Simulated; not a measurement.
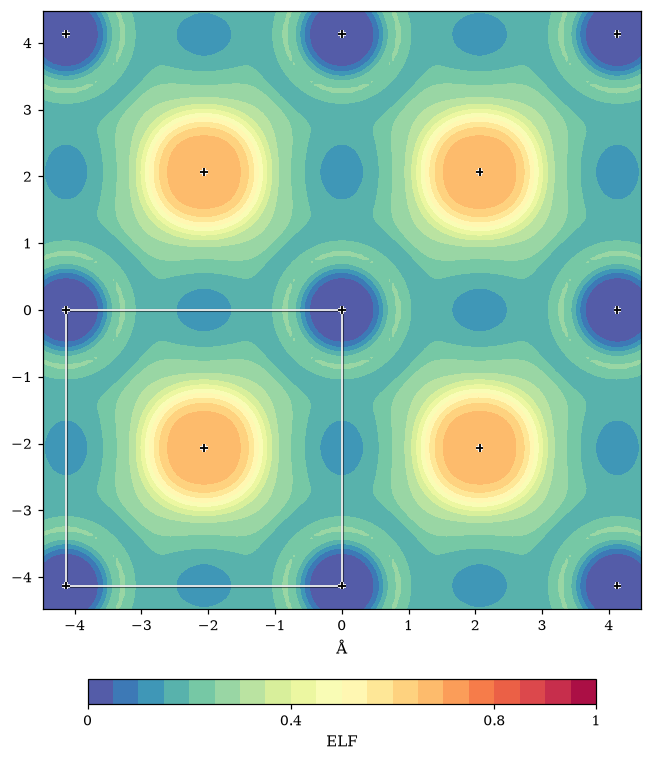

The electron localisation function on a plane through atoms (crosses mark nuclei in the plane).

These are results of an electronic-structure code, DFT PBE, scalar-relativistic, plane waves, PAW, not measurements.

Candidates:
A. V, a = 3.09 Å, b = 3.09 Å, c = 3.09 Å, α = 90.00°, β = 90.00°, γ = 90.00°. Space group Im-3m; changed on purpose from its base cell (volume × 1.10); computed pressure about −15 GPa in this cell; computed without spin polarisation.
B. Si2W, a = 3.34 Å, b = 3.34 Å, c = 8.09 Å, α = 90.00°, β = 90.00°, γ = 90.00°. Space group I4/mmm; changed on purpose from its base cell (volume × 1.10, shape and atoms relaxed); computed pressure about −17 GPa in this cell.
C. InPt3, a = 4.13 Å, b = 4.13 Å, c = 4.13 Å, α = 90.00°, β = 90.00°, γ = 90.00°. Space group Pm-3m; changed on purpose from its base cell (volume × 1.06); computed pressure about −10 GPa in this cell; computed without spin polarisation.

Question: Which candidate gave the map?

Answer: Candidate C: InPt3 on the (001) plane of the conventional cell, which holds In and Pt. In–Pt (2.92 Å): the ELF is about 0.25 at the midpoint: no localised pair shows between them.

Wall time of the runs: PBE single point (2 runs), 1.7 to 14 s each; PBE fixed-volume relaxation (3 atoms), 36 s. They ran on one thread of AMD EPYC 9R45 (Zen 5) or Intel Xeon Platinum 8375C (Ice Lake). The times give a sense of scale, and aren't a controlled comparison. The hosts were shared with other jobs. The program was a development build.
